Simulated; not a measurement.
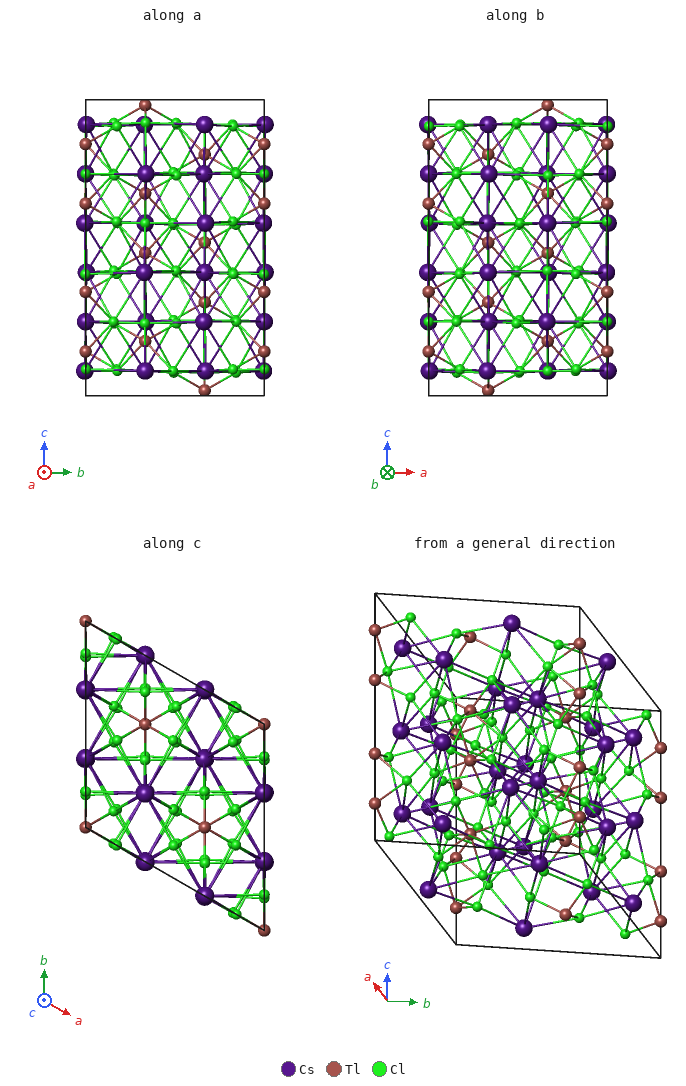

Structure drawing (ball-and-stick), viewed along the a axis, along the b axis, along the c axis and from a general direction. The frame is the conventional unit cell; atoms at its boundary are shown with their periodic copies.

Edges and angles: a = 12.93 Å, b = 12.93 Å, c = 18.54 Å, α = 90.00°, β = 90.00°, γ = 120.00°.

The composition is Cs3Tl2Cl9.

Question: State the lattice type.

Answer: Rhombohedral (trigonal R) lattice; the crystal system is trigonal.

Question: Which atoms are bonded to Tl?

Answer: Six Cl in a distorted octahedral arrangement at about 2.5 to 2.8 Å.

Question: To which atoms is each Cs bonded?

Answer: Each Cs has twelve Cl in an anticuboctahedral arrangement at about 3.7 to 3.8 Å.

Question: Describe the bonded network.

Answer: With all bonds counted the structure is a three-dimensional framework. Leaving out the bonds to Cs, what remains is separate Tl2Cl9 groups.

Its origin is a structure listed in the Materials Project. Earlier steps of the study may have refined or changed the cell and positions. It was the input of a calculation with the program.

The run behind this (28 atoms in its input) needed 4.7 min of wall time on 2 threads of Intel Xeon at 2.5 GHz (Skylake/Cascade Lake), with a peak memory of 3.5 GiB. The command was `dft run input.yaml --threads 2 --pin off --max-ram 5120MiB --backend cpu --events-out ev --progress --plain --runs-dir out`. The host was shared, and the program was a development build.
